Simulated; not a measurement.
## Run report: W8Se16F, geometry relaxation (part 2 of 4)

The same run, continued: W8Se16F (defect cell, 25 atoms in the cell); DFT PBE+D3(BJ), scalar-relativistic, plane waves, PAW, spin-polarised; cutoff 420 eV, 3×3×2 k-mesh, Gaussian smearing of 0.01 eV, collinear spins. The structure derives from a Materials Project entry. It belongs to a series of runs on one base structure; here: F interstitial, charge +0, atoms relaxed at the host's cell.

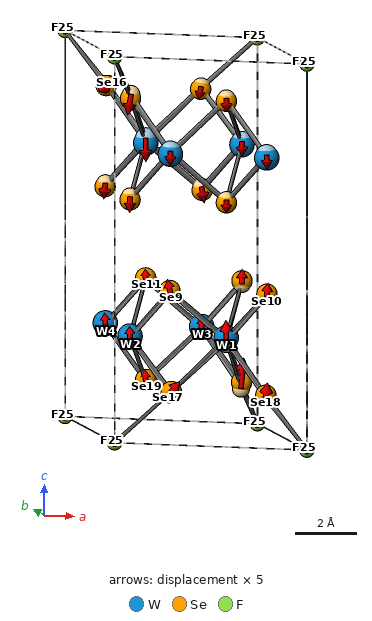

Start (faint) and end (solid) with the displacements as red arrows, magnified 5 times (ball-and-stick view of the cell of the calculation, seen slightly off an axis). The atom that moves furthest is Se20 (0.21 Å). By element the largest moves are Se 0.21 Å, W 0.16 Å, F 0.04 Å. The lattice vectors keep their values. Among the contacts that change: W5–Se16 2.388 → 2.527 Å, Se20–F25 2.403 → 2.527 Å, Se17–F25 2.416 → 2.526 Å, Se14–F25 2.430 → 2.527 Å. Among the angles that change: Se18–F25–Se20 87.7° → 82.7°, W1–Se20–F25 172.5° → 177.5°, Se15–F25–Se20 92.8° → 97.3°. The energy falls by 21.6 meV per atom in 4 geometry steps. Largest force component: 1.8 eV/Å at the start, 0.0088 eV/Å at the end. (Atoms are counted from 1 in the order of the input.)

```
SCF converged after 5 iterations
Magnetization: 0.0703 μB (187.5351 up, 187.4649 down)
Absolute magnetization: 0.0771 μB (∫|ρ↑−ρ↓|, with the PAW one-centre terms)
Spin contamination: 0.0000 ħ² per cell (⟨S²⟩ above its minimum at these occupations)
Per-site moments (μB) at R_I (Å): [(0.006009163397077417, 1.0368281826538506), (0.004297364294206213, 1.042257590804665), (0.004294033865888703, 1.0422045926584915), (0.004297286514344877, 1.0422202505324432), (0.004305112306255499, 1.0422116004268114), (0.0043059252784050485, 1.042211434972091), (0.006022835867056457, 1.0368672761515005), (0.004305303938246905, 1.0422217546703827), (0.00023466307027561475, 1.0368454532757063), (0.000236172864360075, 1.0368281826538506), (0.0003194846435274986, 1.043787595127424), (0.00023589429655115595, 1.0368773487114433), (0.0003827205765470039, 1.0477737950187973), (8.358284225548834e-5, 1.042211434972091), (8.409538425060639e-5, 1.041883005575093), (8.251573672765888e-5, 1.042289365746762), (8.336542526609914e-5, 1.0419826865459179), (8.296921216135248e-5, 1.0422198970672836), (0.00038121478658163007, 1.0478703994805376), (8.337987025132214e-5, 1.0422045926584915), (0.00032039580785044595, 1.0438470097872907), (0.00023594706045853233, 1.03690840794827), (0.00023576395756060546, 1.0368672761515005), (0.00023718852019564922, 1.0369249703855719), (0.00010595684474282352, 1.041883005575093)]
Free energy (F): -171414.342412 eV
Harris-Foulkes:  -171414.342412 eV  (|F-HF|=4.07e-10)
Internal energy: -171414.341543 eV  (E = F + TS)
E sigma→0 (E₀):  -171414.341978 eV
Entropy (-TS):   -0.000869 eV (-0.035 meV/atom)
Fermi energy:    13.031124 eV
--- Per-component energies (eV) ---
  E_band       = -6524.642822
  E_kinetic    = 5729.061518
  E_local      = -44168.006899  (includes V_loc(G=0)·N_el)
  E_nonlocal   = -9442.843688
  E_hartree    = 21264.823853
  E_xc         = -3895.099639
  E_vxc        = -3600.814784  (∫ρ·V_xc dr)
  E_paw        = -99285.935769  (= ΣΔE_a)
  E_vpaw       = 2428.321096  (= ΣTr[D̂ρ^β])
  E_aug_tail   = -0.007864  (compensation charges beyond the density's cutoff)
  E_ewald      = -41604.709254
  E_disp       = -11.623801  (pairwise vdW)
  E_smearing   = -0.000869  (= −TS)
  E_closure    = 0.000000  (closes the sum)
  Σ components = -171414.342412   (vs F -171414.342412, Δ=0.00e0)
--- Forces (eV/Å), atoms counted from 1 ---
  atom   1  W     -0.00021429     0.00045617    -0.00510448
  atom   2  W      0.00255106    -0.00410144    -0.00164181
  atom   3  W      0.00029419    -0.00326217     0.00387267
  atom   4  W      0.00177530     0.00020156    -0.00036103
  atom   5  W     -0.00172249     0.00167981    -0.00223237
  atom   6  W     -0.00232235     0.00084869    -0.00123235
  atom   7  W     -0.00095687     0.00031193     0.00484296
  atom   8  W      0.00099635     0.00358174    -0.00180583
  atom   9  Se    -0.00007076    -0.00033777     0.00020399
  atom  10  Se    -0.00125948     0.00034829     0.00182232
  atom  11  Se     0.00007397     0.00100632    -0.00475312
  atom  12  Se     0.00017129     0.00017663    -0.00314938
  atom  13  Se    -0.00284423    -0.00041488     0.00279676
  atom  14  Se    -0.00208158    -0.00159820    -0.00263428
  atom  15  Se     0.00123255     0.00049129    -0.00441466
  atom  16  Se     0.00154733     0.00529274    -0.00516521
  atom  17  Se    -0.00220869     0.00226832     0.00318475
  atom  18  Se     0.00069007    -0.00444589     0.00407053
  atom  19  Se     0.00049312    -0.00010219    -0.00144926
  atom  20  Se     0.00174910     0.00100366     0.00421887
  atom  21  Se     0.00020093     0.00037232     0.00876187
  atom  22  Se     0.00289049     0.00058332     0.00014007
  atom  23  Se    -0.00122123     0.00028850     0.00162796
  atom  24  Se    -0.00038610    -0.00252474     0.00127461
  atom  25  F      0.00062278    -0.00212359    -0.00290133
  max |Σ_I F_I| component: 2.78e-5 eV/Å
--- Band table (eV; the first three rows and the last of 18) ---
  k-point 0 ↑: bands = ["-60.8594", "-60.8593", "-60.8513", "-60.8512", "-60.8511", "-60.8510", "-60.6405", "-60.6399", "-34.4877", "-34.4877", "-34.4876", "-34.4875", "-34.4764", "-34.4764", "-34.4764", "-34.4762", "-34.4735", "-34.4733", "-34.4725", "-34.4723", "-34.4706", "-34.4705", "-34.4705", "-34.4703", "-34.4678", "-34.4678", "-34.4676", "-34.4676", "-34.4558", "-34.4556", "-34.4543", "-34.4540", "-34.4537", "-34.4537", "-34.4536", "-34.4536", "-34.4527", "-34.4526", "-34.4525", "-34.4521",
      "-34.4521", "-34.4515", "-34.4427", "-34.4419", "-34.4408", "-34.4407", "-34.4403", "-34.4402", "-34.4286", "-34.4286", "-34.4284", "-34.4284", "-34.4037", "-34.4037", "-34.4035", "-34.4035", "-34.3900", "-34.3898", "-34.3713", "-34.3711", "-34.3689", "-34.3688", "-34.3687", "-34.3686", "-34.3650", "-34.3649", "-34.3649", "-34.3648", "-34.3610", "-34.3608", "-34.3413", "-34.3410", "-34.3393", "-34.3392", "-34.3391", "-34.3390", "-34.3309", "-34.3308", "-34.3307", "-34.3306",
      "-34.3303", "-34.3300", "-34.3192", "-34.3191", "-34.3182", "-34.3181", "-34.3180", "-34.3179", "-25.2624", "-25.2622", "-25.2145", "-25.2144", "-25.2143", "-25.2142", "-25.1352", "-25.1350", "-25.0958", "-25.0958", "-25.0956", "-25.0956", "-25.0689", "-25.0688", "-25.0476", "-25.0475", "-25.0474", "-25.0474", "-24.9028", "-24.9023", "-24.8965", "-24.8964", "-24.8961", "-24.8959", "-8.0878", "-1.9085", "-1.6284", "-0.6368", "-0.2905", "0.1668", "0.1676", "0.1685",
      "0.3069", "0.3365", "0.3369", "0.4636", "0.4900", "0.4902", "0.5741", "0.5747", "0.5798", "6.3048", "6.4984", "6.5055", "6.5056", "6.7952", "6.7954", "6.8186", "7.1980", "7.5754", "7.6246", "7.6252", "7.7934", "7.7943", "7.9742", "8.4559", "8.4586", "8.6034", "9.1576", "9.1660", "9.1662", "9.9250", "9.9255", "9.9291", "10.0590", "10.1469", "10.1469", "10.1684", "10.3445", "10.4360", "10.4373", "10.7648",
      "10.7658", "10.7971", "10.7972", "10.8459", "10.8479", "10.9894", "11.3764", "11.3771", "11.3807", "11.9104", "11.9105", "11.9697", "11.9701", "11.9864", "12.0225", "12.0231", "12.0754", "12.1083", "12.1471", "12.1474", "12.1908", "12.2852", "12.2856", "12.3649", "12.6642", "12.6660", "13.0941", "13.5123", "15.5506", "15.5882", "15.6110", "15.6113", "15.6497", "15.6501", "15.7910", "15.7921", "16.0366", "16.0392", "16.0414", "16.0795",
      "16.0798", "16.1445", "16.1449", "16.2229", "16.2559", "16.2561", "16.4107", "16.4116", "16.4748", "16.6910", "16.6911", "17.2779", "17.2893", "17.3193", "17.3197", "17.4393", "17.4401", "17.5620", "17.5623", "17.7337", "17.8012", "17.9247", "17.9250", "18.0604", "18.0616", "18.2202"]
  k-point 1 ↑: bands = ["-60.8577", "-60.8575", "-60.8530", "-60.8528", "-60.8512", "-60.8511", "-60.6405", "-60.6399", "-34.4876", "-34.4875", "-34.4875", "-34.4873", "-34.4764", "-34.4763", "-34.4756", "-34.4754", "-34.4733", "-34.4731", "-34.4728", "-34.4727", "-34.4712", "-34.4710", "-34.4707", "-34.4707", "-34.4678", "-34.4678", "-34.4676", "-34.4676", "-34.4559", "-34.4556", "-34.4541", "-34.4538", "-34.4537", "-34.4536", "-34.4533", "-34.4532", "-34.4530", "-34.4529", "-34.4527", "-34.4525",
      "-34.4522", "-34.4518", "-34.4423", "-34.4417", "-34.4411", "-34.4407", "-34.4407", "-34.4403", "-34.4286", "-34.4286", "-34.4284", "-34.4284", "-34.4037", "-34.4037", "-34.4035", "-34.4035", "-34.3900", "-34.3897", "-34.3709", "-34.3707", "-34.3692", "-34.3691", "-34.3687", "-34.3686", "-34.3650", "-34.3649", "-34.3642", "-34.3641", "-34.3618", "-34.3616", "-34.3408", "-34.3406", "-34.3397", "-34.3395", "-34.3392", "-34.3390", "-34.3309", "-34.3308", "-34.3306", "-34.3306",
      "-34.3304", "-34.3301", "-34.3190", "-34.3189", "-34.3183", "-34.3183", "-34.3182", "-34.3180", "-25.2282", "-25.2280", "-25.1803", "-25.1801", "-25.1773", "-25.1771", "-25.1259", "-25.1257", "-25.1049", "-25.1046", "-25.0977", "-25.0975", "-25.0940", "-25.0938", "-25.0902", "-25.0900", "-25.0484", "-25.0482", "-24.9272", "-24.9268", "-24.9040", "-24.9037", "-24.9034", "-24.9033", "-8.0871", "-1.5042", "-1.2254", "-0.5264", "-0.4118", "-0.2672", "-0.1003", "0.1089",
      "0.1245", "0.1587", "0.3016", "0.3143", "0.3447", "0.4814", "0.4847", "0.5875", "0.5926", "6.8004", "7.0573", "7.1063", "7.3022", "7.3272", "7.4071", "7.6303", "7.6758", "7.8632", "7.9206", "7.9381", "7.9817", "8.1010", "8.2829", "8.5208", "8.5946", "8.8750", "8.9000", "9.0667", "9.1428", "9.4541", "9.5076", "9.5989", "9.6553", "9.7846", "9.8664", "9.8784", "9.9715", "10.2354", "10.3762", "10.3816",
      "10.4879", "10.5039", "10.5304", "10.7056", "10.8496", "10.9254", "10.9901", "11.0393", "11.0667", "11.1444", "11.2040", "11.3036", "11.3817", "11.4839", "11.5821", "11.6242", "11.8685", "11.9467", "11.9723", "12.1122", "12.1598", "12.2218", "12.4996", "12.5822", "12.6954", "12.7265", "12.7945", "12.9488", "15.0754", "15.0851", "15.1599", "15.2677", "15.3809", "15.4755", "15.5473", "15.5728", "15.5979", "15.7009", "15.7283", "15.8369",
      "15.8441", "15.8935", "15.9450", "15.9638", "16.0795", "16.1227", "16.2081", "16.2892", "16.6719", "16.7008", "16.7897", "16.8063", "16.9399", "17.1743", "17.1824", "17.2934", "17.4525", "17.6626", "17.8900", "18.1609", "18.6236", "18.7849", "19.0681", "19.3106", "19.3334", "19.6656"]
  k-point 2 ↑: bands = ["-60.8577", "-60.8575", "-60.8530", "-60.8528", "-60.8512", "-60.8511", "-60.6405", "-60.6399", "-34.4876", "-34.4875", "-34.4875", "-34.4873", "-34.4764", "-34.4763", "-34.4756", "-34.4754", "-34.4733", "-34.4731", "-34.4728", "-34.4727", "-34.4712", "-34.4710", "-34.4707", "-34.4707", "-34.4678", "-34.4678", "-34.4676", "-34.4676", "-34.4559", "-34.4556", "-34.4541", "-34.4538", "-34.4537", "-34.4536", "-34.4533", "-34.4532", "-34.4530", "-34.4529", "-34.4527", "-34.4525",
      "-34.4522", "-34.4518", "-34.4423", "-34.4417", "-34.4411", "-34.4407", "-34.4407", "-34.4403", "-34.4286", "-34.4286", "-34.4284", "-34.4284", "-34.4037", "-34.4037", "-34.4035", "-34.4035", "-34.3900", "-34.3897", "-34.3709", "-34.3707", "-34.3692", "-34.3691", "-34.3687", "-34.3686", "-34.3650", "-34.3649", "-34.3642", "-34.3641", "-34.3618", "-34.3616", "-34.3408", "-34.3406", "-34.3397", "-34.3395", "-34.3392", "-34.3390", "-34.3309", "-34.3308", "-34.3306", "-34.3306",
      "-34.3304", "-34.3301", "-34.3190", "-34.3189", "-34.3183", "-34.3183", "-34.3182", "-34.3180", "-25.2282", "-25.2280", "-25.1803", "-25.1801", "-25.1773", "-25.1771", "-25.1259", "-25.1257", "-25.1049", "-25.1046", "-25.0977", "-25.0975", "-25.0940", "-25.0938", "-25.0902", "-25.0900", "-25.0484", "-25.0482", "-24.9272", "-24.9268", "-24.9040", "-24.9037", "-24.9034", "-24.9033", "-8.0871", "-1.5035", "-1.2270", "-0.5292", "-0.4058", "-0.2654", "-0.0964", "0.0962",
      "0.1248", "0.1602", "0.2869", "0.3129", "0.3491", "0.4872", "0.5160", "0.5662", "0.5912", "6.8054", "7.1035", "7.1153", "7.2194", "7.3371", "7.3700", "7.6436", "7.7032", "7.8546", "7.9038", "7.9698", "8.0226", "8.1016", "8.2691", "8.4146", "8.6497", "8.8456", "8.9866", "9.0036", "9.1431", "9.5442", "9.5806", "9.6295", "9.6513", "9.7193", "9.7930", "9.9539", "10.0352", "10.1627", "10.2898", "10.3714",
      "10.4686", "10.4942", "10.5769", "10.5781", "10.6894", "10.9068", "11.0327", "11.1214", "11.1236", "11.2109", "11.2983", "11.3140", "11.3566", "11.5538", "11.5970", "11.6936", "11.8028", "11.8338", "11.9718", "12.0018", "12.1376", "12.3795", "12.5486", "12.6416", "12.6728", "12.6820", "12.7382", "12.9343", "15.0703", "15.0841", "15.1556", "15.2780", "15.3811", "15.4780", "15.5329", "15.5607", "15.5912", "15.6721", "15.7071", "15.8298",
      "15.9073", "15.9258", "15.9339", "15.9993", "16.0751", "16.1761", "16.2097", "16.2637", "16.6339", "16.6421", "16.7650", "16.8206", "16.9523", "17.1133", "17.1949", "17.3362", "17.5447", "17.5986", "17.9928", "18.1431", "18.5864", "18.6889", "18.9613", "19.4252", "19.4584", "19.6303"]
```

The PBE+D3(BJ) relaxation behind this (25 atoms in its input) needed 11 min of wall time on 4 threads of Intel Xeon Platinum 8259CL (Skylake/Cascade Lake), with a peak memory of 3.2 GiB. Command: `dft run input.yaml --threads 4 --pin off --max-ram 10240MiB --backend cpu --events-out ev --progress --plain --runs-dir out`. The machine was shared with other jobs. The program was a development build.
